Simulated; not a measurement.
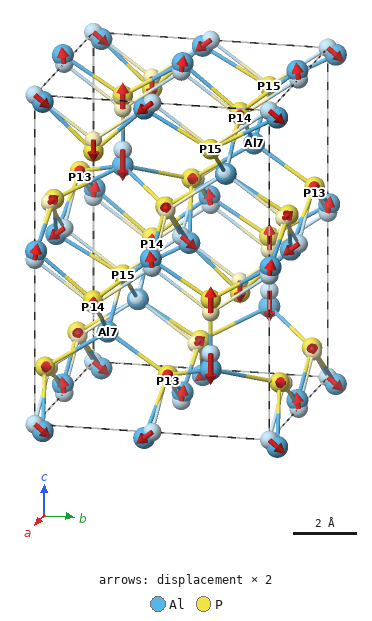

A relaxation of a defect cell of composition Al7P8 (cell charge −3) (started half-way along a vacancy jump, in the symmetry of that start). The starting structure is drawn faded, the final one solid; red arrows show the displacements, magnified 2 times.

The picture is a ball-and-stick view of the conventional cell (2 times the calculation's cell), seen slightly off an axis. Lengths and directions refer to the drawn axes.

Method: DFT PBE, scalar-relativistic, plane waves, PAW. (plane-wave cutoff 420 eV; k-point mesh 4 × 4 × 4; occupations gaussian; smearing width 0.05 eV; no spin polarisation; atoms relaxed in a fixed cell; force threshold 0.02 eV/Å; at most 60 steps)

Question: What did the optimiser do to the structure, and how much energy did it gain?

Answer: The energy falls by 17.552 eV per cell of the calculation in 6 geometry steps. Largest force component: 62 eV/Å at the start, 0.01 eV/Å at the end. The largest move is that of an Al atom, 0.52 Å along −c. By element the largest moves are Al 0.52 Å, P 0.44 Å. The lattice vectors keep their values. Some distances before and after: Al–P 1.377 → 2.341 Å, Al–P 3.078 → 2.654 Å, Al–P 2.385 → 2.518 Å, Al–P 2.385 → 2.282 Å. Among the angles between lasting bonds that change: P–Al–P 109.5° → 91.1°, P–Al–P 109.5° → 124.8°, Al–P–Al 109.5° → 95.1°.

Limits of the set-up: the periodic images lie only 7.8 Å apart, so the values are limited by the cell's size; the cell is charged, on a uniform background, and energies carry no finite-size correction.

The PBE relaxation behind this (15 atoms in its input) took 1.8 min (wall time) on 4 threads of Arm Neoverse N1, with a peak memory of 0.82 GiB. Launch command: `dft run input.yaml --threads 4 --pin off --max-ram 9216MiB --backend cpu --events-out ev --progress --plain --runs-dir out`. The host was shared with other jobs. The program was a development build.
